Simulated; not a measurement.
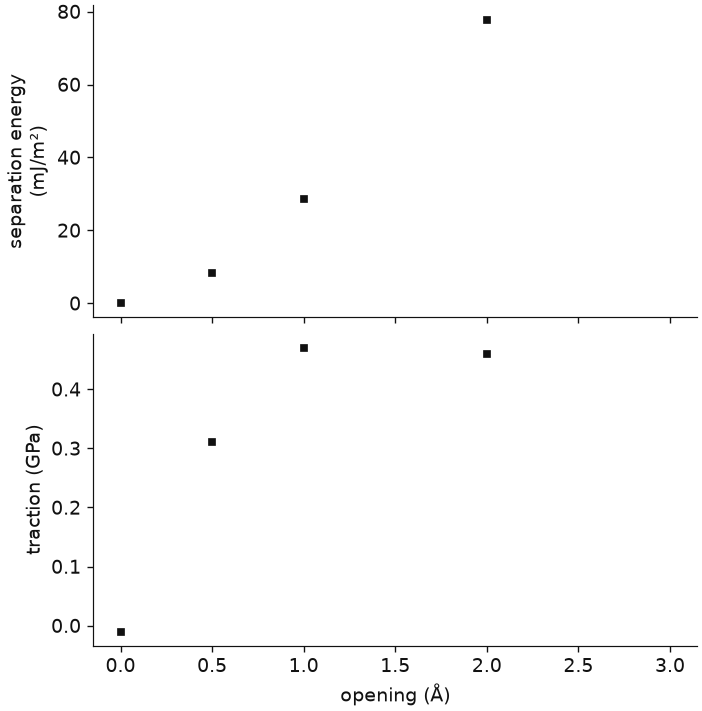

Plotted: separation energy and traction against opening for Rb, space group Fddd (No. 70).

Starting cell:
```yaml
crystal:
  lattice:
    - [4.87661, 0.00000, 0.00000]
    - [0.00000, 8.84197, -8.88079]
    - [0.00000, 8.84197, 8.88079]
  atoms:
    - { symbol: Rb, position: [0.50000, 0.63074, 0.13074] }
    - { symbol: Rb, position: [0.00000, 0.13074, 0.63074] }
    - { symbol: Rb, position: [0.25000, 0.86926, 0.86926] }
    - { symbol: Rb, position: [0.75000, 0.36926, 0.36926] }
    - { symbol: Rb, position: [0.50000, 0.36926, 0.86926] }
    - { symbol: Rb, position: [0.00000, 0.86926, 0.36926] }
    - { symbol: Rb, position: [0.25000, 0.13074, 0.13074] }
    - { symbol: Rb, position: [0.75000, 0.63074, 0.63074] }
```

Computed with an electronic-structure code: rigid opening of a crystal across a plane by lengthening cell vector c along the normal, one cut a cell, unrelaxed, by plane-wave density functional theory with PAW datasets, free energies less that of the undisturbed cell; scalar-relativistic. Level: PBE, no spin polarisation.

- wave cutoff: 420 eV
- k mesh: 10×4×4
- occupations: Gaussian
- smearing width: 0.15 eV
- k shift: (0, 0, 0) (mesh steps)
- start: relaxed
- height of the cut: 0 (fraction of cell vector c)

The point at opening 3.0 Å is left out of the plot. What does the calculation give there?

```csv
opening (Å),separation energy (mJ/m²),traction (GPa)
3.0,116.0,0.30
```

Timing: 5 of the runs behind this (PBE single point; inputs of 8 atoms) took 37 to 71 s of wall time each (median 57 s), on 2 threads of Arm Neoverse V2. Launch command: `dft run input.yaml --threads 2 --pin off --max-ram 5120MiB --backend cpu --events-out ev --progress --plain --runs-dir out`. The hosts were shared, and the program was a development build.
